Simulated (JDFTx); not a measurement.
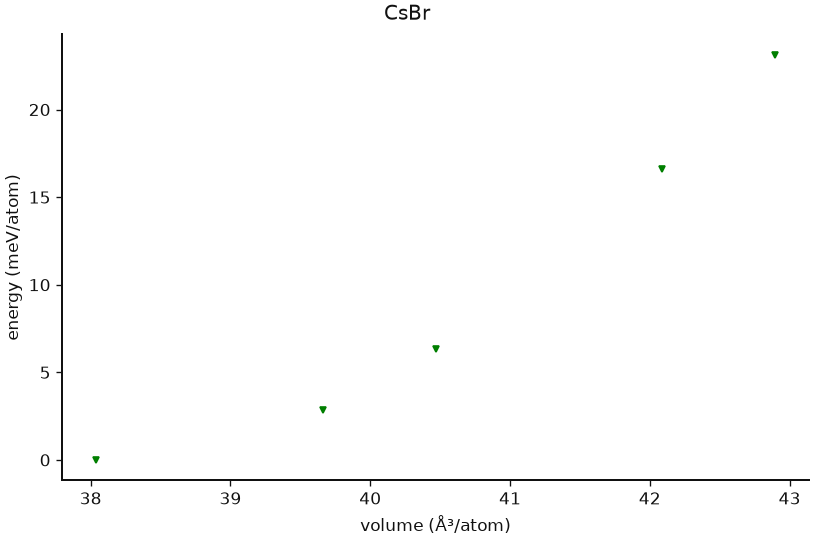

Plotted: energy against volume for CsBr, space group Pm-3m (No. 221).

Cell as given: a = 4.326 Å, b = 4.326 Å, c = 4.326 Å, α = 90.00°, β = 90.00°, γ = 90.00°; 2 atoms.

Computed with JDFTx 1.7.0 (patched build): plane-wave DFT, no spin polarisation; energies at scaled volumes of the given cell, shape and fractions fixed, counted from the fit's minimum, third-order Birch-Murnaghan fit. Level: PBEsol.

- k mesh: 6×6×6
- occupations: Fermi–Dirac
- smearing width: 0.05 eV
- potentials: PseudoDojo SR PBEsol 0.4.1 standard
- wave cutoff: 680.3 eV
- density cutoff: 5442 eV

The points at volume 38.85 Å³/atom and 41.28 Å³/atom are left out of the plot. What values does the calculation give there?

```
volume (Å³/atom)  energy (meV/atom)
           38.85               0.67
           41.28              10.97
```

Limits of the calculation: the fit and the printed pressures don't fully agree, or the minimum lies near the end of the range.
